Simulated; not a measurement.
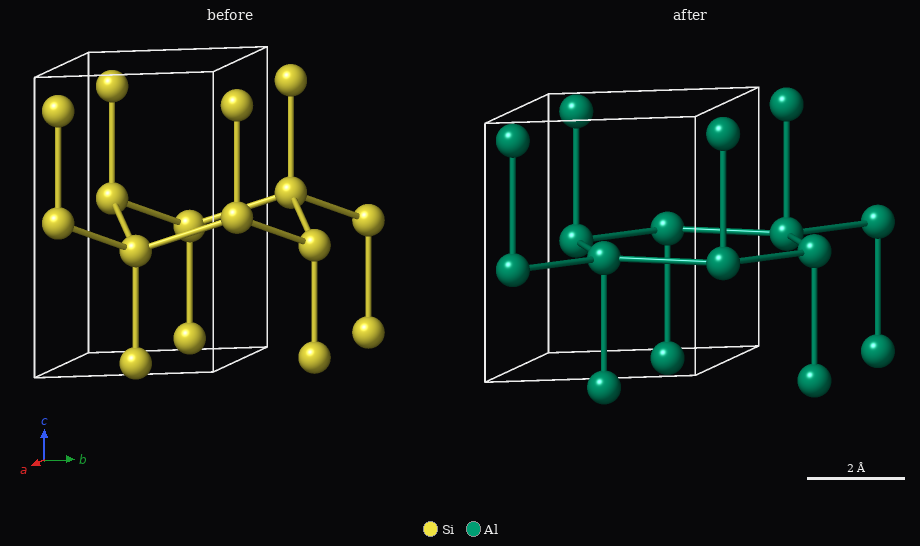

Left: a crystal of Si (set up in P6_3/mmc). Right: the same structure after one change, at the same scale. The picture is a ball-and-stick view of the cell of the calculation, repeated 2 × 2 × 1 with one cell outlined, seen slightly off an axis.

Computed with DFT LDA, scalar-relativistic, plane waves, PAW. (plane-wave cutoff 420 eV; k-point mesh 12 × 12 × 6; occupations gaussian; no spin polarisation) Smearing widths differ between the runs.

**What was changed?**

Every silicon atom is replaced by aluminium, which gives Al. Cell and atoms are relaxed again (to zero pressure within 0.1 GPa, forces under 0.01 eV/Å).

**What does the change do?**

The volume per atom goes from 19.68 to 23.48 Å³. The gap on the k-mesh of 0.27 eV closes: the variant is metallic. Cell: a = b 3.802 → 4.473 Å (+17.7 %), c 6.289 → 5.420 Å (−13.8 %). Volume +19.3 %. The space group (tolerance 0.01 Å) goes from P6_3/mmc (No. 194) to P6/mmm (No. 191).

Of two of the runs behind this (LDA cell relaxation; inputs of 4 atoms), the shorter took 36 s of wall time and the longer 93 s, on one thread of Arm Neoverse N1 or Intel Xeon at 2.5 GHz (Skylake/Cascade Lake). The hosts were shared, and the program was a development build.
